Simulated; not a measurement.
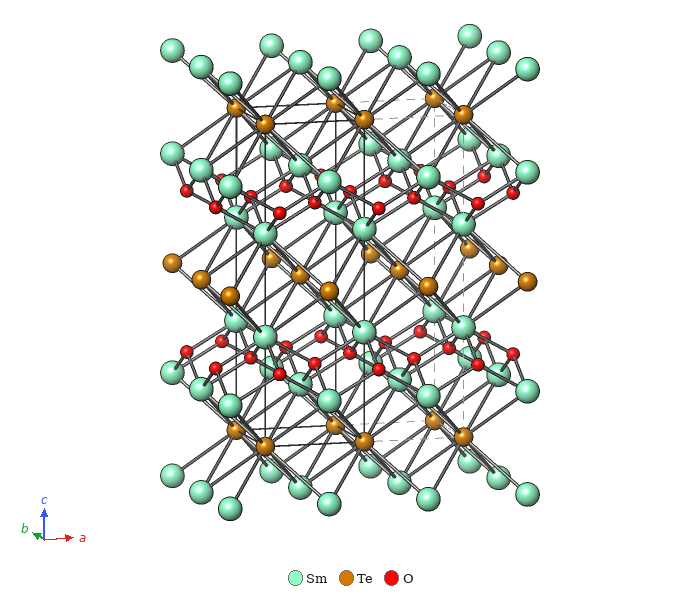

Sm₂TeO₂ (space group I4/mmm, No. 139): a calculation's input that goes back to an entry of the Crystallography Open Database (an earlier step may have relaxed or displaced it).

Bonds are taken as O–Sm below 2.6 Å and Sm–Te below 3.9 Å; no other contact counts. Atoms with one bond or none are removed and atoms with two bonds are replaced by edges, until no such atom is left.

Q: What kind of net remains, and which atoms are its nodes?

A: A trinodal (4,8,8)-connected, three-periodic net: O is a 4-connected node; Sm is an 8-connected node; Te is an 8-connected node, in the ratio 2:2:1.

Q: Is the net interpenetrated?

A: It is a single net, without interpenetration.

Q: Give the first eight terms of the coordination sequence (nodes one, two, three … edges away).

A: O: 4, 20, 44, 118, 112, 228, 232, 478; Sm: 8, 21, 65, 76, 173, 169, 344, 298; Te: 8, 32, 42, 104, 122, 272, 224, 410.

Q: How many nodes does the smallest cycle have?

A: Four.

Timing: the calculation behind this (5 atoms in its input) was stopped at its time limit after 40 min of wall time on 2 threads (processor not recorded). The program was a development build.
